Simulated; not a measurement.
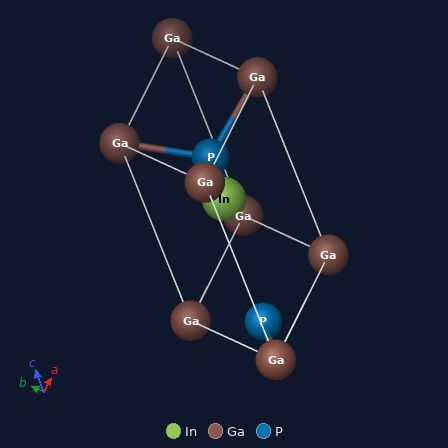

System: InGaP₂, space group R3m (No. 160). The picture shows the cell.

Structure:
```xyz
4
Lattice="2.0274 1.1705 6.6343 -2.0274 1.1705 6.6343 0.0000 -2.3410 6.6343" Properties=species:S:1:pos:R:3 pbc="T T T"
In    0.0000    0.0000    9.9564
Ga    0.0000    0.0000    0.0044
P     0.0000    0.0000    2.3799
P     0.0000    0.0000   12.5381
```

Calculation: one atom of a crystal moved along a line, all else fixed, by plane-wave density functional theory with PAW datasets, free energies less that of the undisturbed cell; scalar-relativistic. Level: LDA, no spin polarisation.

- wave cutoff: 420 eV
- k mesh: 12×12×12
- occupations: Gaussian
- smearing width: 0.03 eV
- k shift: (0, 0, 0) (mesh steps)
- start: as given
- moved atom: 2
- direction: (1, 0, 0) (Cartesian unit vector)

The points at displacement −0.15, −0.05, 0.1 and 0.2 follow from computed ones by symmetry.

What does the calculation give for the energy change and force along the direction (sum over moved atoms) against displacement? The displacement takes the values −0.200, −0.150, −0.100, −0.050, 0.000, 0.025, 0.050, 0.075, 0.100, 0.125, 0.150, 0.175, 0.200 Å.

The energy rises on both sides of the starting structure, which is therefore the lowest of these points. The energy change is 0.1364 eV/cell at displacement −0.200 Å and 0.1364 eV/cell at 0.200 Å; the lowest computed point is at displacement 0.000 Å (0.0000 eV/cell). The force along the direction (sum over moved atoms) falls from 1.38 eV/Å at displacement −0.200 Å to −1.38 eV/Å at 0.200 Å, and changes sign near 0.000 Å. The harmonic force constant k (E = k x²/2 near the start) is 6.73 eV/Å².

| displacement (Å) | energy change (eV/cell) | force along the direction (sum over moved atoms) (eV/Å) |
| --- | --- | --- |
| −0.200 | 0.1364 | 1.38 |
| −0.150 | 0.0763 | 1.02 |
| −0.100 | 0.0338 | 0.68 |
| −0.050 | 0.0084 | 0.34 |
| 0.000 | 0.0000 | 0.00 |
| 0.025 | 0.0021 | −0.17 |
| 0.050 | 0.0084 | −0.34 |
| 0.075 | 0.0190 | −0.51 |
| 0.100 | 0.0338 | −0.68 |
| 0.125 | 0.0529 | −0.85 |
| 0.150 | 0.0763 | −1.02 |
| 0.175 | 0.1041 | −1.20 |
| 0.200 | 0.1364 | −1.38 |

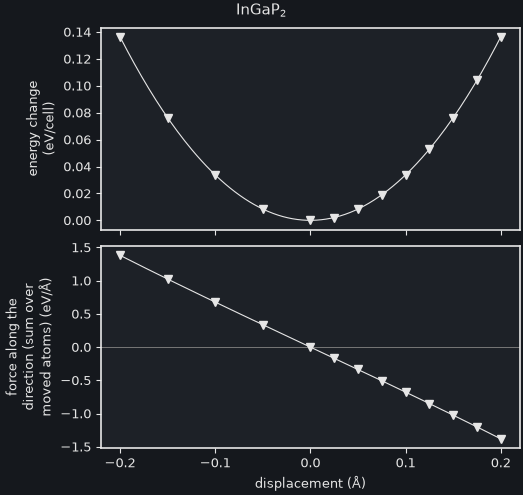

Keep in mind: reference crystal is not relaxed.

Timing: 9 of the runs behind this (LDA single point; inputs of 4 atoms) took 28 to 96 s of wall time each (median 94 s), on 2 threads of Arm Neoverse V1. Launch command: `dft run input.yaml --threads 2 --pin off --max-ram 5120MiB --backend cpu --events-out ev --progress --plain --runs-dir out`. The hosts were shared, so the times are rough. The program was a development build.
